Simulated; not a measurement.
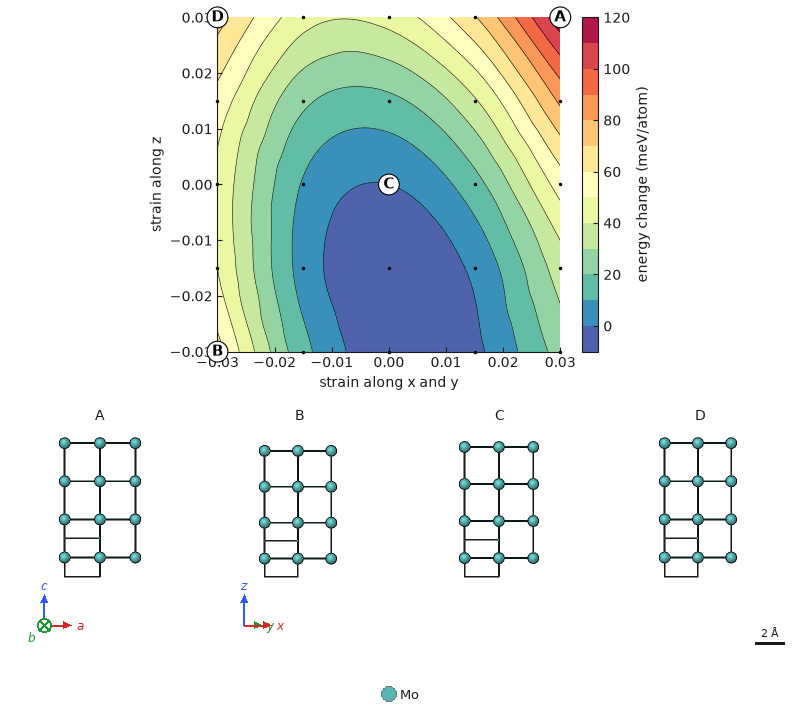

Crystalline Mo (P6/mmm): the cell is strained equally along x and y and separately along z, with the atoms kept at their fractional coordinates. x, y and z are the Cartesian axes of the input. The map is interpolated between the computed points (dots). The lettered frames are marked on it. The picture is a ball-and-stick view of the cell of the calculation, repeated 2 × 2 × 4 with one cell outlined, seen along the b axis.

Computed with DFT PBEsol, scalar-relativistic, plane waves, PAW. Set-up: plane-wave cutoff 420 eV; k-point mesh 18 × 18 × 18; occupations gaussian; smearing width 0.15 eV; no spin polarisation. Energies (free energies at the smearing named) are counted from the cell as listed in its source, which wasn't relaxed.

> Describe the energy landscape.

In pairs of (strain along x and y; strain along z): the lowest computed point lies at (0.000, −0.015) (−8.6 meV/atom), the highest at (0.030, 0.030) (116.4 meV/atom). The valley is tilted: raising the in-plane strain is made harder by raising the strain along z. Over the ranges scanned the energy rises more along the first axis, the in-plane strain. The pressure runs from −19.3 GPa at (0.030, 0.030) to 19.6 GPa at (−0.030, −0.030). The frames lie at A (0.030, 0.030): 116.4 meV/atom, B (−0.030, −0.030): 63.6 meV/atom, C (0.000, 0.000): 0.0 meV/atom, D (−0.030, 0.030): 73.8 meV/atom.

Time and hardware: 25 of the runs behind this (PBEsol single point) took 1.3 to 1.9 s of wall time each (median 1.3 s), on one thread of AMD EPYC 9R45 (Zen 5). Launch command: `dft run input.yaml --threads 1 --pin off --max-ram 2560MiB --backend cpu --events-out ev --progress --plain --runs-dir out`. The hosts were shared, and the program was a development build.
